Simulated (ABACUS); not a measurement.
# SiOs (Pm-3m) in ABACUS: equation of state, part 2 of 2

ABACUS 3.10.1. Earlier steps stand in the parts before.

### Step 3. Equation of state, PBE, 12.17 Å³/atom (volume scaled by 0.96)

Contents of INPUT:

```
INPUT_PARAMETERS
suffix              SiOs
calculation         scf
basis_type          pw
pseudo_dir          ./
symmetry            1
dft_functional      pbe
ecutwfc             74
pseudo_rcut         10
nspin               1
nbands              14
ks_solver           dav
smearing_method     fd
smearing_sigma      0.00367493
scf_thr             1e-08
scf_nmax            100
mixing_type         broyden
mixing_beta         0.7
cal_force           1
cal_stress          1
kpar                4
```

Contents of STRU:

```
ATOMIC_SPECIES
Os 190.2300 Os.upf
Si 28.0850 Si.upf

LATTICE_CONSTANT
1.8897261246

LATTICE_VECTORS
2.8980842815 0.0000000000 0.0000000000
0.0000000000 2.8980842815 0.0000000000
0.0000000000 0.0000000000 2.8980842815

ATOMIC_POSITIONS
Direct

Os
0.0
1
0.0000000000 0.0000000000 0.0000000000 1 1 1

Si
0.0
1
0.5000000000 0.5000000000 0.5000000000 1 1 1
```

Contents of KPT:

```
K_POINTS
0
Gamma
9 9 9 0 0 0
```

Potentials or basis: PseudoDojo NC SR 0.4.1 PBE standard, plane waves.

On the command line:

```bash
$ OMP_NUM_THREADS=1 mpirun -np 4 abacus > log
```

It took 3 s on 4 MPI ranks of Intel Xeon Platinum 8488C (Sapphire Rapids), shared host; peak memory 0.28 GiB.

The run converged. Its results:

| Property | Result |
| --- | --- |
| Free energy | -2869.2185 eV |
| Pressure | 20.6 GPa |
| Band gap on the k mesh | none (metal or under the smearing width) |

### Step 4. Equation of state, PBE, 12.42 Å³/atom (volume scaled by 0.98)

INPUT is that of step 3.

Edit STRU of step 3 so:

```diff
@@ -8,5 +8,5 @@
 LATTICE_VECTORS
-2.8980842815 0.0000000000 0.0000000000
-0.0000000000 2.8980842815 0.0000000000
-0.0000000000 0.0000000000 2.8980842815
+2.9180717012 0.0000000000 0.0000000000
+0.0000000000 2.9180717012 0.0000000000
+0.0000000000 0.0000000000 2.9180717012
```

KPT is that of step 3.

On the command line:

```bash
$ OMP_NUM_THREADS=1 mpirun -np 4 abacus > log
```

Wall time 2.1 s (4 MPI ranks of Intel Xeon Platinum 8488C (Sapphire Rapids), shared host); peak memory 0.28 GiB.

It converged, with:

| Property | Result |
| --- | --- |
| Free energy | -2869.2715 eV |
| Pressure | 13.0 GPa |
| Band gap on the k mesh | none (metal or under the smearing width) |

### Step 5. Equation of state, PBE, 12.68 Å³/atom

INPUT is that of step 4.

Edit STRU of step 4 so:

```diff
@@ -8,5 +8,5 @@
 LATTICE_VECTORS
-2.9180717012 0.0000000000 0.0000000000
-0.0000000000 2.9180717012 0.0000000000
-0.0000000000 0.0000000000 2.9180717012
+2.9377890000 0.0000000000 0.0000000000
+0.0000000000 2.9377890000 0.0000000000
+0.0000000000 0.0000000000 2.9377890000
```

KPT is that of step 4.

On the command line:

```bash
$ OMP_NUM_THREADS=1 mpirun -np 4 abacus > log
```

Wall time 2.1 s (4 MPI ranks of Intel Xeon Platinum 8488C (Sapphire Rapids), shared host); peak memory 0.28 GiB.

It converged, with:

| Item | Value |
| --- | --- |
| Free energy | -2869.3019 eV |
| Pressure | 6.3 GPa |
| Band gap on the k mesh | none (metal or under the smearing width) |

### Step 6. Equation of state, PBE, 12.93 Å³/atom (volume scaled by 1.02)

INPUT is that of step 5.

Edit STRU of step 5 so:

```diff
@@ -8,5 +8,5 @@
 LATTICE_VECTORS
-2.9377890000 0.0000000000 0.0000000000
-0.0000000000 2.9377890000 0.0000000000
-0.0000000000 0.0000000000 2.9377890000
+2.9572451233 0.0000000000 0.0000000000
+0.0000000000 2.9572451233 0.0000000000
+0.0000000000 0.0000000000 2.9572451233
```

KPT is that of step 5.

Potentials or basis: PseudoDojo NC SR 0.4.1 PBE standard, plane waves.

On the command line:

```bash
$ OMP_NUM_THREADS=1 mpirun -np 4 abacus > log
```

Wall time 2.1 s (4 MPI ranks of Intel Xeon Platinum 8488C (Sapphire Rapids), shared host); peak memory 0.28 GiB.

It converged, with:

* Free energy: -2869.3120 eV
* Pressure: 0.2 GPa
* Band gap on the k mesh: none (metal or under the smearing width)

### Step 7. Equation of state, PBE, 13.18 Å³/atom (volume scaled by 1.04)

INPUT is that of step 6.

Edit STRU of step 6 so:

```diff
@@ -8,5 +8,5 @@
 LATTICE_VECTORS
-2.9572451233 0.0000000000 0.0000000000
-0.0000000000 2.9572451233 0.0000000000
-0.0000000000 0.0000000000 2.9572451233
+2.9764485518 0.0000000000 0.0000000000
+0.0000000000 2.9764485518 0.0000000000
+0.0000000000 0.0000000000 2.9764485518
```

KPT is that of step 6.

Potentials or basis: PseudoDojo NC SR 0.4.1 PBE standard, plane waves.

On the command line:

```bash
$ OMP_NUM_THREADS=1 mpirun -np 4 abacus > log
```

running log:

```text
ABACUS v3.10.1

               Atomic-orbital Based Ab-initio Computation at UStc

 ------------------------------------------------------------------------------------

 READING GENERAL INFORMATION
                           global_out_dir = OUT.SiOs/
                           global_in_card = INPUT
                               pseudo_dir = ./
                              orbital_dir =
                                    DSIZE = 4
                                    GSIZE = 1

 READING UNITCELL INFORMATION
                                    ntype = 2
                  lattice constant (Bohr) = 1.88973
              lattice constant (Angstrom) = 1

 READING ATOM TYPE 1
                               atom label = Os
                      L=0, number of zeta = 1
                      L=1, number of zeta = 1
[... 430 lines left out ...]
       7        14.7994      0.0329218
       8        18.1650      0.0329218
       9        18.6545      0.0329218
      10        19.1915      0.0329218
      11        21.8897    3.15601e-17
      12        22.2020    6.11802e-20
      13        23.5395    1.47776e-31
      14        28.8095    2.48303e-77

[... levels at 3 further k points ...]

------------------------------------------------------------------------------------------
 TOTAL-FORCE (eV/Angstrom)
------------------------------------------------------------------------------------------
                       Os1         0.0000000000         0.0000000000         0.0000000000
                       Si1         0.0000000000         0.0000000000         0.0000000000
------------------------------------------------------------------------------------------

----------------------------------------------------------------
 TOTAL-STRESS (KBAR)
----------------------------------------------------------------
       -50.7632891330         0.0000000000        -0.0000000000
         0.0000000000       -50.7632891330         0.0000000000
        -0.0000000000         0.0000000000       -50.7632891330
----------------------------------------------------------------
 TOTAL-PRESSURE: -50.763289 KBAR

 --------------------------------------------
 !FINAL_ETOT_IS -2869.3041588064197640 eV
 --------------------------------------------
```

Run time: 2.2 s. Hardware: 4 MPI ranks of Intel Xeon Platinum 8488C (Sapphire Rapids), shared host; peak memory 0.28 GiB.

What came out:

- Free energy: -2869.3042 eV
- Pressure: -5.1 GPa
- Band gap on the k mesh: none (metal or under the smearing width)

### Step 8. Equation of state, PBE, 13.44 Å³/atom (volume scaled by 1.06)

INPUT is that of step 7.

Edit STRU of step 7 so:

```diff
@@ -8,5 +8,5 @@
 LATTICE_VECTORS
-2.9764485518 0.0000000000 0.0000000000
-0.0000000000 2.9764485518 0.0000000000
-0.0000000000 0.0000000000 2.9764485518
+2.9954073340 0.0000000000 0.0000000000
+0.0000000000 2.9954073340 0.0000000000
+0.0000000000 0.0000000000 2.9954073340
```

KPT is that of step 7.

On the command line:

```bash
$ OMP_NUM_THREADS=1 mpirun -np 4 abacus > log
```

Wall time 2.4 s (4 MPI ranks of Intel Xeon Platinum 8488C (Sapphire Rapids), shared host); peak memory 0.28 GiB.

It converged, with:

```yaml
Free_energy: -2869.2805 eV
Pressure: -9.8 GPa
Band_gap_on_the_k_mesh: none (metal or under the smearing width)
```

### Step 9. Equation of state, PBE

Potentials or basis: PseudoDojo NC SR 0.4.1 PBE standard, plane waves.

This step only gathers the single runs of the series.

What came out:

```
Equilibrium volume                      : 12.94 Å³/atom
Bulk modulus                            : 287 GPa
Pressure derivative of the bulk modulus : 5.0
```

Energy against volume, from the lowest point:
```csv
volume (Å³/atom),energy (meV/atom)
11.917,85.89
12.170,46.72
12.424,20.22
12.677,5.05
12.931,0.00
13.185,3.91
13.438,15.74
```

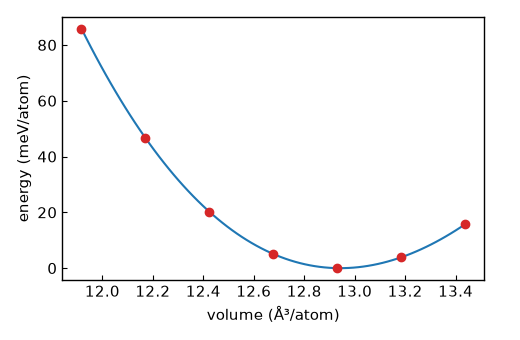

The points and the Birch-Murnaghan fit.

Spin-orbit coupling is left out, which matters for the levels of Os. PBE usually gives volumes a little too large and moduli too small.
